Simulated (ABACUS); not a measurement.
**MoS2: geometry relaxation (part 4 of 4)**

Continued. System: MoS2 (P-6m2, 3 atoms in the cell). Method: Kohn-Sham DFT of a periodic cell, PBE, GBRV ultrasoft 1.5 PBE, no spin polarisation (ABACUS 3.10.1); cutoff 544.23 eV, 8×8×2 k-mesh, fermi-dirac of 0.05 eV. The structure derives from a Materials Project entry.

Geometry of the input (Å; fractional positions):
```
3.1841  0.0000  0.0000
-1.5921  2.7575  0.0000
0.0000  0.0000  17.3346
Mo 0.0000  0.0000  0.0000
S  0.3333  0.6667  0.9105
S  0.3333  0.6667  0.0895
```

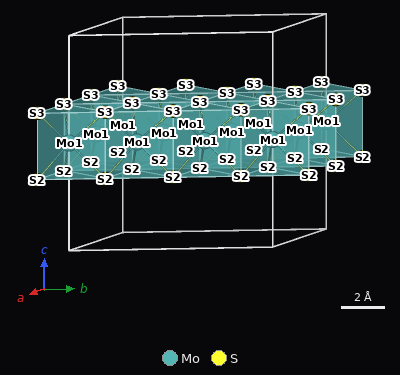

Figure 1. The geometry at step 3 of the log (polyhedral view of the 2 × 3 repeat of the cell, with the vacuum cut short, seen slightly off an axis; polyhedra are completed across the faces of the cell; atoms are numbered from 1 in the order of the input).

What the program printed, continued:
```
----------------------------------------------------------------
 TOTAL-STRESS (KBAR)
----------------------------------------------------------------
         0.2324636817         0.0000000000        -0.0000000000
         0.0000000000         0.2324636818         0.0000000000
         0.0000000000         0.0000000000         0.2452554377
----------------------------------------------------------------
 TOTAL-PRESSURE: 0.236728 KBAR

 Largest gradient in force is 0.012577 eV/A.
 Threshold is 0.010000 eV/A.

 Largest gradient in stress is 0.245255 kbar.
 Threshold is 0.200000 kbar.

 Relaxation is not converged yet!
DIRECT COORDINATES
    atom                   x                   y                   z     mag                  vx                  vy                  vz
taud_Mo1            0.0000000000        0.0000000000        0.0000000000  0.0000        0.0000000000        0.0000000000        0.0000000000
taud_S1            0.3333333333        0.6666666667        0.9102505195  0.0000        0.0000000000        0.0000000000        0.0000000000
taud_S2            0.3333333333        0.6666666667        0.0897494805  0.0000        0.0000000000        0.0000000000        0.0000000000

                          Volume (Bohr^3) = 1030.367747
                             Volume (A^3) = 152.684565

 Lattice vectors: (Cartesian coordinate: in unit of a_0)
            +3.182573           -0.000000           -0.000000
            -1.591286           +2.756189           +0.000000
            -0.000000           +0.000000          +17.406375
 Reciprocal vectors: (Cartesian coordinate: in unit of 2 pi/a_0)
            +0.314211           +0.181410           -0.000000
            +0.000000           +0.362820           -0.000000
            +0.000000           -0.000000           +0.057450

 -------------------------------------------
 STEP OF RELAXATION : 7
 -------------------------------------------

[... set-up of the moved cell ...]

 PW ALGORITHM --------------- ION=   7  ELEC=   1--------------------------------
 Notice: Threshold on eigenvalues was too large.
 hsover_error=0.260000 > DRHO=0.000000
 Origin diag ethr = 0.010000
 New diag ethr = 0.000000

 Density error is 0.000000424150
                          Error Threshold = 0.000000001835
----------------------------------------------------------
     Energy           Rydberg                 eV
----------------------------------------------------------
 E_KohnSham     -187.7315543356      -2554.2188333611
 E_Harris       -187.7492136050      -2554.4591000474
 E_Fermi        0.0484627522         0.6593695707
----------------------------------------------------------

 PW ALGORITHM --------------- ION=   7  ELEC=   2--------------------------------

 Density error is 0.000000932510
                          Error Threshold = 0.000000001631
----------------------------------------------------------
     Energy           Rydberg                 eV
----------------------------------------------------------
 E_KohnSham     -187.7315543655      -2554.2188337672
 E_Harris       -187.7157576039      -2554.0039077992
 E_Fermi        0.0482512417         0.6564918228
----------------------------------------------------------

 PW ALGORITHM --------------- ION=   7  ELEC=   3--------------------------------

 Density error is 0.000000007347
                          Error Threshold = 0.000000001631
----------------------------------------------------------
     Energy           Rydberg                 eV
----------------------------------------------------------
 E_KohnSham     -187.7315544869      -2554.2188354193
 E_KS(sigma->0) -187.7315544868      -2554.2188354183
 E_Harris       -187.7344711067      -2554.2585180679
 E_band         -31.4471227945       -427.8600557111
 E_one_elec     -905.4245336686      -12318.9327668860
 E_Hartree      453.8061447952       6174.3493566281
 E_xc           -36.2722408118       -493.5091542685
 E_Ewald        300.1590751984       4083.8737291092
 E_entropy(-TS) -0.0000000002        -0.0000000020
 E_descf        0.0000000000         0.0000000000
 E_exx          0.0000000000         0.0000000000
 E_Fermi        0.0483405393         0.6577067790
----------------------------------------------------------

 charge density convergence is achieved
 final etot is -2554.21883541928 eV
 EFERMI = 0.65770677903 eV

 STATE ENERGY(eV) AND OCCUPATIONS    NSPIN == 1
 1/5 kpoint (Cartesian) = 0.00000 0.00000 0.00000 (4337 pws)
       1     -61.128418       0.015625
       2     -35.259205       0.015625
       3     -35.054105       0.015625
       4     -35.054105       0.015625
       5     -14.316342       0.015625
       6     -13.010628       0.015625
       7      -5.834024       0.015625
       8      -2.840451       0.015625
       9      -2.840451       0.015625
      10      -2.002905       0.015625
      11      -1.736152       0.015625
      12      -1.736152       0.015625
      13      -0.233431       0.015625
      14       2.527391       0.000000
      15       2.527391       0.000000
      16       2.776960       0.000000
      17       2.776960       0.000000

 2/5 kpoint (Cartesian) = -0.03928 0.02268 0.00000 (4371 pws)
       1     -61.122981       0.093750
       2     -35.248321       0.093750
       3     -35.109659       0.093750
       4     -35.066764       0.093750
       5     -14.090082       0.093750
       6     -12.917661       0.093750
       7      -5.583555       0.093750
       8      -3.312951       0.093750
       9      -2.813100       0.093750
      10      -2.605511       0.093750
      11      -2.074663       0.093750
      12      -1.303929       0.093750
      13      -0.371149       0.093750
      14       2.264607       0.000000
      15       2.324932       0.000000
      16       2.536463       0.000000
      17       2.897695       0.000000

 3/5 kpoint (Cartesian) = -0.07855 0.04535 0.00000 (4370 pws)
       1     -61.109802       0.093750
       2     -35.241710       0.093750
       3     -35.221961       0.093750
       4     -35.097171       0.093750
       5     -13.493598       0.093750
       6     -12.674149       0.093750
       7      -5.213130       0.093750
       8      -4.036695       0.093750
       9      -3.794053       0.093750
      10      -2.712170       0.093750
      11      -2.018349       0.093750
      12      -1.552529       0.093750
      13      -0.948628       0.093750
      14       1.941143       0.000000
      15       2.124281       0.000000
      16       2.666293       0.000000
      17       3.543267       0.000000

 4/5 kpoint (Cartesian) = -0.11783 0.06803 0.00000 (4394 pws)
       1     -61.096595       0.093750
       2     -35.371115       0.093750
       3     -35.195473       0.093750
       4     -35.127382       0.093750
       5     -12.791604       0.093750
       6     -12.395967       0.093750
       7      -5.656295       0.093750
       8      -4.647434       0.093750
       9      -4.158074       0.093750
      10      -3.209732       0.093750
      11      -1.960160       0.093750
      12      -1.432198       0.093750
      13      -1.148273       0.093750
      14       1.965645       0.000000
      15       2.237228       0.000000
      16       3.363497       0.000000
      17       3.954182       0.000000

 5/5 kpoint (Cartesian) = 0.15711 0.27211 0.00000 (4360 pws)
       1     -61.091100       0.046875
       2     -35.423951       0.046875
       3     -35.184446       0.046875
       4     -35.139828       0.046875
       5     -12.451695       0.046875
       6     -12.267294       0.046875
       7      -5.988858       0.046875
       8      -5.003017       0.046875
       9      -4.289153       0.046875
      10      -3.390116       0.046875
      11      -2.098451       0.046875
      12      -1.209477       0.046875
      13      -0.860794       0.046875
      14       2.007418       0.000000
      15       2.519573       0.000000
      16       3.630420       0.000000
      17       4.073932       0.000000

------------------------------------------------------------------------------------------
 TOTAL-FORCE (eV/Angstrom)
------------------------------------------------------------------------------------------
                       Mo1         0.0000000000         0.0000000000         0.0000000000
                        S1         0.0000000000         0.0000000000        -0.0029020481
                        S2         0.0000000000         0.0000000000         0.0029020481
------------------------------------------------------------------------------------------

----------------------------------------------------------------
 TOTAL-STRESS (KBAR)
----------------------------------------------------------------
        -0.0129474976         0.0000000000        -0.0000000000
         0.0000000000        -0.0129474976         0.0000000000
         0.0000000000         0.0000000000        -0.1181985470
----------------------------------------------------------------
 TOTAL-PRESSURE: -0.048031 KBAR

 Largest gradient in force is 0.002902 eV/A.
 Threshold is 0.010000 eV/A.

 Largest gradient in stress is 0.118199 kbar.
 Threshold is 0.200000 kbar.

 Relaxation is converged!

 --------------------------------------------
 !FINAL_ETOT_IS -2554.2188354192758197 eV
 --------------------------------------------
```

Trajectory as extended XYZ (Å, eV, eV/Å), 7 frames, from step=0 to step=6:
```
3
Lattice="3.1841 0.0000 0.0000 -1.5921 2.7575 0.0000 0.0000 0.0000 17.3346" Properties=species:S:1:pos:R:3:forces:R:3 step=0 energy=-2554.21676 pressure_GPa=0.33
Mo    0.0000    0.0000    0.0000    0.0000   0.0000   0.0000
S     0.0000    1.8384   15.7833    0.0000   0.0000  -0.2007
S     0.0000    1.8384    1.5513    0.0000   0.0000   0.2007
3
Lattice="3.1932 0.0000 0.0000 -1.5966 2.7654 0.0000 0.0000 0.0000 17.5098" Properties=species:S:1:pos:R:3:forces:R:3 step=1 energy=-2554.21177 pressure_GPa=-0.80
Mo    0.0000    0.0000    0.0000    0.0000   0.0000   0.0000
S     0.0000    1.8436   15.9326    0.0000   0.0000   0.3278
S     0.0000    1.8436    1.5771    0.0000   0.0000  -0.3278
3
Lattice="3.1872 0.0000 0.0000 -1.5936 2.7602 0.0000 0.0000 0.0000 17.3947" Properties=species:S:1:pos:R:3:forces:R:3 step=2 energy=-2554.21865 pressure_GPa=-0.07
Mo    0.0000    0.0000    0.0000    0.0000   0.0000   0.0000
S     0.0000    1.8402   15.8344    0.0000   0.0000  -0.0144
S     0.0000    1.8402    1.5602    0.0000   0.0000   0.0144
3
Lattice="3.1825 0.0000 -0.0000 -1.5912 2.7561 0.0000 0.0000 0.0000 17.4090" Properties=species:S:1:pos:R:3:forces:R:3 step=3 energy=-2554.21883 pressure_GPa=-0.01
Mo    0.0000    0.0000    0.0000    0.0000   0.0000   0.0000
S     0.0000    1.8374   15.8465    0.0000   0.0000   0.0000
S     0.0000    1.8374    1.5625    0.0000   0.0000   0.0000
3
Lattice="3.1827 0.0000 -0.0000 -1.5913 2.7563 0.0000 -0.0000 0.0000 17.4084" Properties=species:S:1:pos:R:3:forces:R:3 step=4 energy=-2554.21883 pressure_GPa=-0.01
Mo    0.0000    0.0000    0.0000    0.0000   0.0000   0.0000
S     0.0000    1.8375   15.8460    0.0000   0.0000   0.0001
S     0.0000    1.8375    1.5624    0.0000   0.0000  -0.0001
3
Lattice="3.1824 -0.0000 -0.0000 -1.5912 2.7561 0.0000 -0.0000 0.0000 17.4033" Properties=species:S:1:pos:R:3:forces:R:3 step=5 energy=-2554.21883 pressure_GPa=0.02
Mo    0.0000    0.0000    0.0000    0.0000   0.0000   0.0000
S     0.0000    1.8374   15.8413    0.0000   0.0000  -0.0126
S     0.0000    1.8374    1.5619    0.0000   0.0000   0.0126
3
Lattice="3.1826 -0.0000 -0.0000 -1.5913 2.7562 0.0000 -0.0000 0.0000 17.4064" Properties=species:S:1:pos:R:3:forces:R:3 step=6 energy=-2554.21884 pressure_GPa=-0.00
Mo    0.0000    0.0000    0.0000    0.0000   0.0000   0.0000
S     0.0000    1.8375   15.8442    0.0000   0.0000  -0.0029
S     0.0000    1.8375    1.5622    0.0000   0.0000   0.0029
```

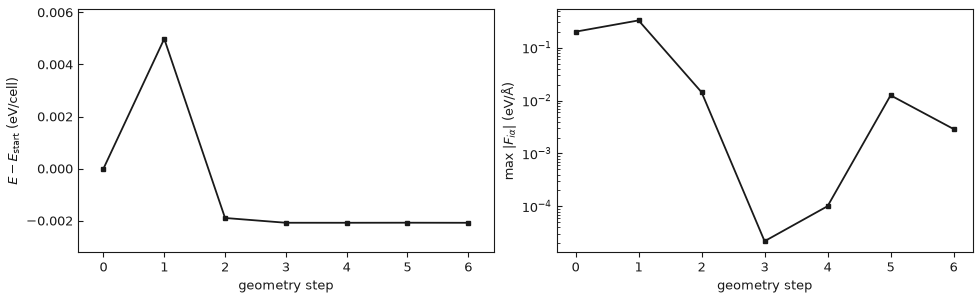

Figure 2. Progress of the relaxation, step by step (steps are counted from 0). The largest moves relative to the cell, 0.011 Å, are those of S2 and S3. Mo stays in place. Among the contacts that change: Mo1–S2 2.405 → 2.412 Å. The space group stays P-6m2 (No. 187). The energy falls by 2.1 meV per cell of the calculation in 6 geometry steps. The largest force component goes from 0.2 to 0.0029 eV/Å. (Atoms are counted from 1 in the order of the input.)
